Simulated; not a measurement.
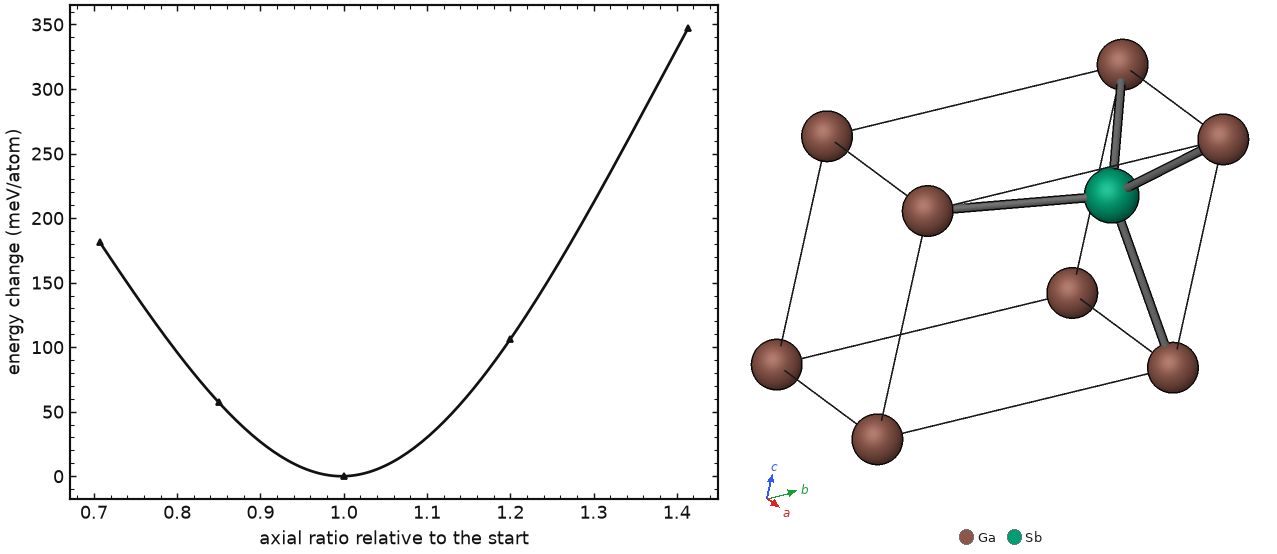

The plot gives the computed energy change against relative axial ratio for GaSb, space group F-43m (No. 216). The cell is drawn beside the plot.

Starting cell:
```yaml
crystal:
  lattice:
    - [0.00000, 3.05900, 3.05900]
    - [3.05900, 0.00000, 3.05900]
    - [3.05900, 3.05900, 0.00000]
  atoms:
    - { symbol: Ga, position: [0.00000, 0.00000, 0.00000] }
    - { symbol: Sb, position: [0.75000, 0.75000, 0.75000] }
```

How it was computed, with an electronic-structure code: deformation of a crystal at fixed volume, lengths along the axis scaled against those across it, fractional coordinates fixed, by plane-wave density functional theory with PAW datasets, free energies less that of the undisturbed cell, pressure positive in compression; scalar-relativistic. Level: LDA, no spin polarisation.

| setting | value |
| --- | --- |
| wave cutoff | 420 eV |
| k mesh | 16×16×16 |
| occupations | Gaussian |
| smearing width | 0.15 eV |
| k shift | (0, 0, 0) (mesh steps) |
| start | as given |
| path | tetragonal |
| axis direction | (0, 0, 1) (Cartesian unit vector) |

From this curve and the settings, what does the calculation give for the pressure at the same points?

The pressure rises from −3.493 GPa at relative axial ratio 0.707 to −1.754 GPa at 1.414.

```json
{"axial ratio relative to the start": "0.707", "pressure (GPa)": "-3.493"}
{"axial ratio relative to the start": "0.850", "pressure (GPa)": "-2.037"}
{"axial ratio relative to the start": "1.000", "pressure (GPa)": "-1.747"}
{"axial ratio relative to the start": "1.200", "pressure (GPa)": "-1.745"}
{"axial ratio relative to the start": "1.414", "pressure (GPa)": "-1.754"}
```

Note: reference crystal is not relaxed.

Run times: 5 of the runs behind this (LDA single point; inputs of 2 atoms) needed 10 to 27 s of wall time each (median 26 s), on one thread (processor not recorded). The program was a development build.
